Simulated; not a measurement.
Consider Rh.

```
Rh
1.0
     2.12156   -2.12156    0.00000
     2.12156    2.12156    0.00000
     0.00000    0.00000    2.99988
Rh
2
Direct
  0.00000 0.00000 0.00000
  0.50000 0.50000 0.50000
```

Space group Im-3m (the run itself found I4/mmm); computed pressure about 8 GPa in this cell; computed without spin polarisation.

These are results of DFT PBEsol, scalar-relativistic, plane waves, PAW, not measurements.

What can the converged valence pseudo-density and electron localisation function tell about the bonding?

Answer. Rh–Rh (2.60 Å): the density is about 0.43 e/Å³ at the midpoint; the ELF is about 0.25 at the midpoint (no localised pair shows between them).

Metal or insulator at this level of theory?

Answer. It is metallic or semimetallic at this level of theory: no gap opens.

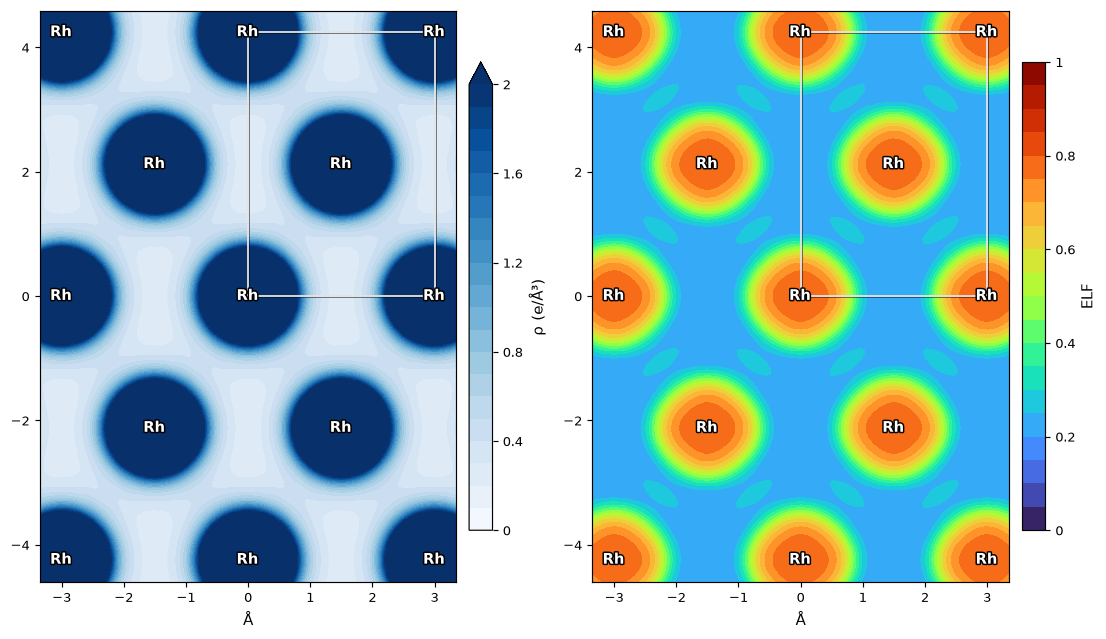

Computed valence pseudo-density and electron localisation function on the (11̄0) plane of the conventional cell, in this order. 

The density is the valence pseudo-density of a PAW calculation; it isn't the true density close to the nuclei.

Run time: the PBEsol single point behind this needed 59 s (wall time) on one thread of Intel Xeon at 2.5 GHz (Skylake/Cascade Lake), with a peak memory of 0.61 GiB. Command: `dft run input.yaml --threads 1 --pin off --max-ram 2560MiB --backend cpu --events-out ev --progress --plain --runs-dir out`. The host was shared, so the time is rough. The program was a development build.
